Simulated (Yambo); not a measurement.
System: zincblende CdTe, space group F-43m (No. 216), 2 atoms in the primitive cell; cubic a = 6.410 Å. Starting point: PBE, PseudoDojo 0.4 SR PBE stringent, no spin polarisation, no spin-orbit coupling, 4×4×4 k mesh, 1633 eV cutoff, fixed occupations (Yambo). Many-body step: HF with cutoff of exchange and Vxc 120 Ry.

In PBE the smallest gap over these k points is 0.87 eV, with direct gaps of 0.87 eV at Γ.

Q: What does HF give?

A: Over the k points that were corrected, the smallest gap goes from 0.87 eV in PBE (direct at Γ) to 6.93 eV in HF (direct at Γ), a change of +6.06 eV (+695 %).

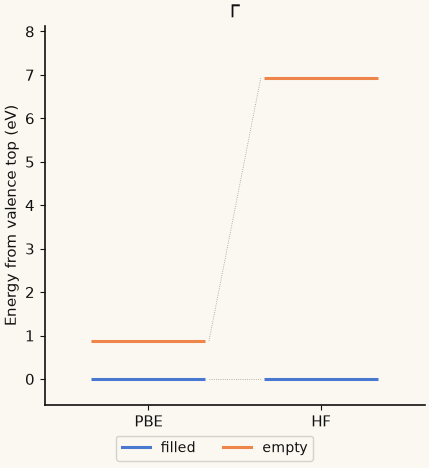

Levels at Γ in PBE and in HF, each set counted from its own valence top. Only the states that were corrected are drawn, so degenerate partners can be missing.

| k point | PBE direct gap (eV) | HF direct gap (eV) |
| --- | --- | --- |
| Γ | 0.87 | 6.93 |

Hartree-Fock has no screening and overstates gaps by far. The k mesh is coarse (spacing up to 0.42 Å⁻¹), so the values aren't converged. Spin-orbit coupling is left out, which matters for Te.

Timing: the Yambo run behind this (2 atoms in its input) took 4.5 s of wall time on one thread of Arm Neoverse V1. The host was shared with other jobs. The ground-state run before it isn't counted.
